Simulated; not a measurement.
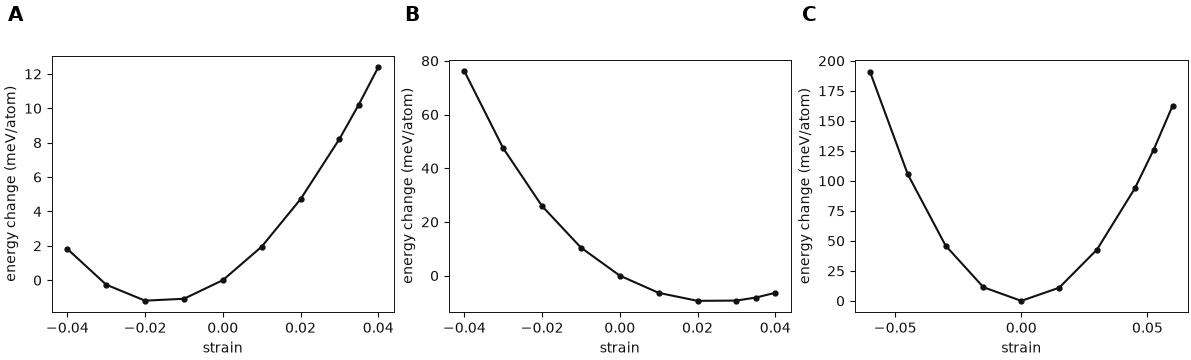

Each panel shows the energy change against strain for one of these solids: Cd, P6_3/mmc (No. 194), 21.6 Å³/atom, strain pattern [1, 1, 0, 0, 0, 0]; LiH, Fm-3m (No. 225), 8.4 Å³/atom, strain pattern [1, 1, 0, 0, 0, 0]; Os, P6_3/mmc (No. 194), 14.0 Å³/atom, strain pattern [1, -1, 0, 0, 0, 0].

Calculation: homogeneous strain of a crystal along one Voigt pattern with engineering shear, fractional coordinates fixed, by plane-wave density functional theory with PAW datasets, free energies less that of the undisturbed cell, pressure positive in compression; scalar-relativistic. Level: PBE, no spin polarisation.

> Which panel belongs to which solid?

A is LiH (energy change from −1.19 meV/atom to 12.39 meV/atom); B is Cd (energy change from −9.39 meV/atom to 76.15 meV/atom); C is Os (energy change from 0 meV/atom to 191 meV/atom).

For Cd, limits of the calculation: reference crystal is not relaxed.

For LiH, limits of the calculation: reference crystal is not relaxed.

For Os, limits of the calculation: reference crystal is not relaxed.

Run times: 30 of the runs behind this (PBE single point; inputs of 2 atoms) took 0.43 to 24 s of wall time each (median 6.4 s), on one thread of Arm Neoverse V1 or Arm Neoverse V2. The hosts were shared, so the times are rough. The program was a development build.
